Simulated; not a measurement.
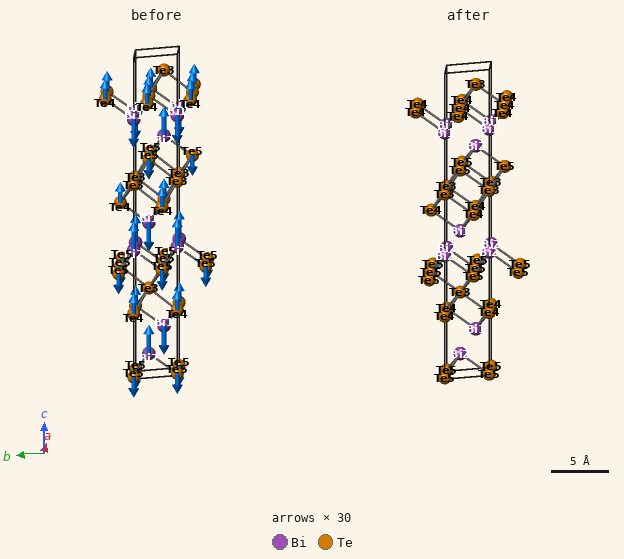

The structure of a crystal of Bi2Te3 (set up in R3m) before (left) and after (right) a relaxation, at one scale. The blue arrows give the displacements (the part carried along by the change of the cell is left out), magnified 30 times.

Style: ball-and-stick. Shown: the conventional cell (3 times the calculation's cell), from a free direction. Lengths and directions refer to the drawn axes.

These are results of an electronic-structure code, DFT LDA, scalar-relativistic, plane waves, PAW, not measurements.

The input:
```yaml
crystal:
  lattice:
    - [2.1849529566, 1.2614831776, 9.611827996]
    - [-2.1849529566, 1.2614831776, 9.611827996]
    - [0.0, -2.5229663553, 9.611827996]
  atoms:
    - { symbol: Bi, position: [0.8089245472, 0.8089245472, 0.8089245472] }
    - { symbol: Bi, position: [0.4010889021, 0.4010889021, 0.4010889021] }
    - { symbol: Te, position: [0.6049870195, 0.6049870195, 0.6049870195] }
    - { symbol: Te, position: [0.203559855, 0.203559855, 0.203559855] }
    - { symbol: Te, position: [0.0064396762, 0.0064396762, 0.0064396762] }
basis:
  ecutwfc: 420
kpoints:
  mp_grid: { grid: [12, 12, 12] }
hamiltonian:
  xc: lda
scf:
  occupations: { method: gaussian, width: 0.1 }
output:
  forces: true
  stress: true
  eigenvalues: true
relax:
  adjacent_minimum: "off"
  f_tol: 0.005
  max_steps: 80
  cell: { stress_tol: 0.05 }
```

Launched with:
```bash
dft run input.yaml --threads 4 --pin off --max-ram 12288MiB --backend cpu --events-out ev --progress --plain --runs-dir out
```

### Summarise the run.

The largest moves relative to the cell, 0.087 Å, are those of Bi1 and Bi2. Bi1 goes along −c. Largest moves by element: Bi 0.087 Å, Te 0.062 Å. Cell: a = b 4.370 → 4.461 Å (+2.1 %), c 28.835 → 27.454 Å (−4.8 %). Volume −0.8 %. Some distances before and after: Bi1–Te4 3.081 → 3.160 Å, Te3–Te4 3.197 → 3.147 Å. Bond angles that change, for instance: Te4–Te3–Te5 93.8° → 89.7°, Te3–Te4–Te3 86.2° → 90.3°, Bi1–Te4–Te3 177.1° → 179.6°. The space group stays R-3m (No. 166). Over 8 accepted moves (10 points after the start) the energy falls by 18.0 meV per cell of the calculation. Largest force component: 0.11 eV/Å at the start, 0.00084 eV/Å at the end. The pressure goes from −0.14 to −0.01 GPa. The line search rejected the trial step at point 5 of the run, counted from 0. The SCF was repeated once at an unchanged geometry on a basis and grid sized afresh for the cell, which shifted the energy by 0.2 meV per cell of the calculation at most.

Time and hardware: a run of the LDA cell relaxation behind this (5 atoms in its input) took 3.9 min (wall time) on 4 threads of virtual AMD Turin (Zen 5), with a peak memory of 1.3 GiB. The host was shared, and the program was a development build.
